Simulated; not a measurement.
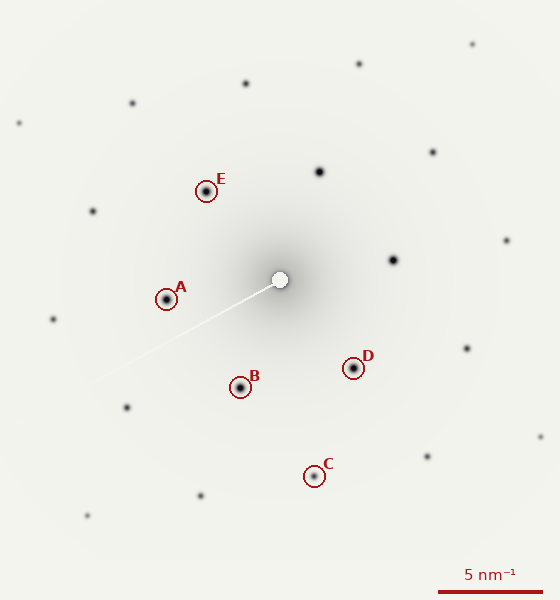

Simulated selected-area electron diffraction pattern (300 kV, kinematic approximation, thin crystal, B = 1 Å² for all atoms). The zone axis points towards the electron source and the pattern is seen from the source side.

Crystal: NdN, space group Fm-3m (No. 225), a = 5.10 Å. Structure: the input geometry of an electronic-structure calculation (not necessarily at equilibrium).

Spot A is indexed -2 0 2 and spot B 0 -2 2.

Question: Index the other marked spots.

Answer: C = −A + 2B = 2 -4 2 (d = 1.041 Å). D = −A + B = 2 -2 0 (d = 1.803 Å). E = A − B = -2 2 0 (d = 1.803 Å).

Question: Find the zone axis.

Answer: The cross product of A and B is parallel to [111]; every spot obeys hu + kv + lw = 0.

The run behind this (4 atoms in its input) needed 12 s of wall time on 2 threads (processor not recorded). The program was a development build.
